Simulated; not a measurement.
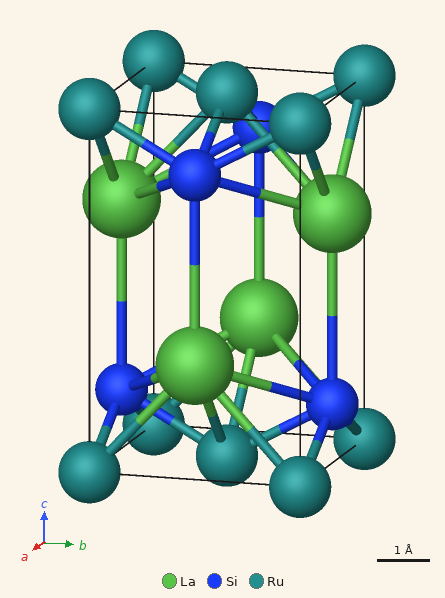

Drawn in the ball-and-stick manner and seen slightly off an axis. The box is the conventional unit cell; atoms on or close to its faces, edges and corners are drawn wherever they repeat. Cell: a = 4.25 Å, b = 4.25 Å, c = 7.19 Å, α = 90.00°, β = 90.00°, γ = 90.00°.

Origin of the cell: a structure as deposited in the Crystallography Open Database. Earlier steps of the study may have refined or changed the cell and positions. The program was used for an electronic-structure calculation on it.

What structure is drawn here?

The material is LaSiRu. Space group P4/nmm (No. 129), lattice primitive tetragonal. Among the common structure types it is PbFCl type. The cell holds 6 atoms (2 La, 2 Si, 2 Ru), Z = 2. La bonds to six Si and four Ru (about 3.2 to 3.8 Å to Si, 3.1 Å to Ru). About every Si there are six La and four Ru (about 3.2 to 3.8 Å to La, 2.4 Å to Ru). Some metal-metal contacts may not be counted. The bonds build a three-dimensional framework.

The numbers come from DFT r2SCAN, scalar-relativistic, plane waves, PAW, using a kinetic-energy cutoff of 500 eV, Brillouin-zone sampling on an 8×8×4 mesh, Gaussian smearing of 0.05 eV, no spin polarisation.

What is the electronic character?

No gap: in this calculation bands cross the Fermi level.

List the Bader charges.

La +1.25 e; Si -0.27 e; Ru -0.98 e.

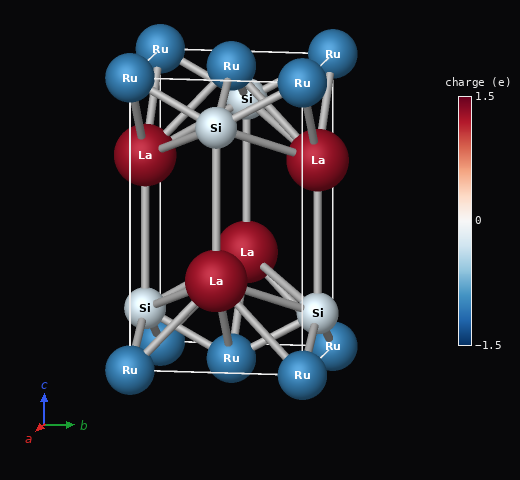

The atoms coloured by those charges. The run's cell of 6 atoms is drawn.

Has the structure come to rest?

Yes. All forces vanish to within 0.01 eV/Å. The pressure is 0.0 GPa, close to zero.

Timing: the r2SCAN single point behind this (6 atoms in its input) took 46 s on 4 threads of Arm Neoverse V2, with a peak memory of 1.1 GiB. Launch command: `dft run input.yaml --threads 4 --pin off --max-ram 8192MiB --backend cpu --events-out ev --progress --plain --runs-dir out`. The host was shared, and the program was a development build.
